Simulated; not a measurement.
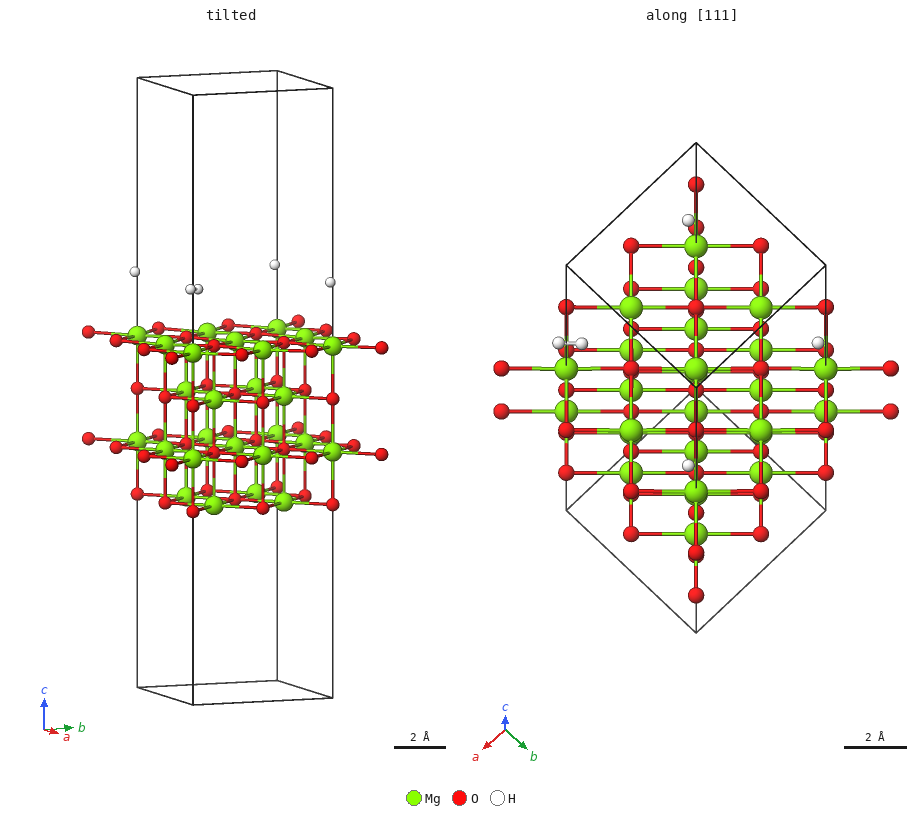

Ball-and-stick drawing of the structure, looking slightly off an axis and along [111]. The box is the simulation cell; atoms on or close to its faces, edges and corners are drawn wherever they repeat. Some atoms of the next cells are drawn as well.

- Its composition is Mg$_{8}$HO$_{8}$.
- In the cell are 16 Mg, 2 H, 16 O, which makes 2 formula units.
- The H atoms are each bonded to one H at about 0.8 Å.
- Coordination numbers (contacts within bonding distance): Mg 5 to 6 (mean 5.5) and O 5 to 6 (mean 5.5).

The cell started as a structure based on an entry of the Crystallography Open Database, from which, or from its relaxed cell, a slab was cut and an adsorbate added. Earlier steps of the study, as a rule a relaxation of our own, may have changed the cell and positions, so they can lie some per cent off the listed ones. The program was used for an electronic-structure calculation on it.

Cost: the PBE+D3(BJ) single point behind this (34 atoms in its input) took 24 s of wall time on 4 threads of Intel Xeon Platinum 8488C (Sapphire Rapids), with a peak memory of 2.7 GiB. The host was shared with other jobs. The program was a development build.
